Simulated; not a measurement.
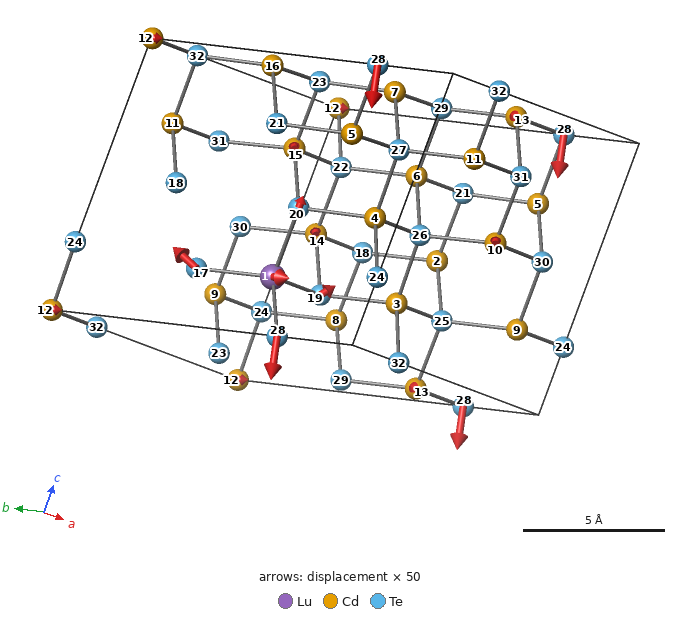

A relaxation of a defect cell of composition LuCd₁₅Te₁₆ (cell charge +1). The starting structure is drawn; red arrows show the displacements, magnified 50 times.

Style: ball-and-stick. Shown: the cell of the calculation, from a free direction.

Atoms near the defect were shaken at random by about 0.03 Å in each direction, so part of the fall in energy undoes that.

Theory: DFT r2SCAN, scalar-relativistic, plane waves, PAW. (plane-wave cutoff 500 eV; k-point mesh 2 × 2 × 2; occupations gaussian; smearing width 0.02 eV; mesh shifted by (0.5, 0.5, 0.5); no spin polarisation; atoms relaxed in a fixed cell; force threshold 0.03 eV/Å; at most 40 steps)

What happened in the run?

Answer. Te28 moves most: 0.033 Å along [−2 −2 −3]. Largest moves by element: Te 0.033 Å, Lu 0.016 Å, Cd 0.007 Å. The cell stays as it was. Near-neighbour distances that change, for instance: Lu1–Te17 2.862 → 2.898 Å, Lu1–Te28 2.876 → 2.898 Å, Cd7–Te19 2.863 → 2.877 Å, Cd10–Te17 2.891 → 2.877 Å. Over 1 accepted move (2 points after the start) the energy falls by 8.5 meV per cell of the calculation. Largest force component: 0.18 eV/Å at the start, 0.0023 eV/Å at the end. The line search rejected the trial step at point 1 of the run, counted from 0. Cost: 4.3 min on 8 threads of Arm Neoverse V2, on a shared host, peak memory 9.3 GiB.

Limits of the set-up: the cell is charged, on a uniform background, and energies carry no finite-size correction.
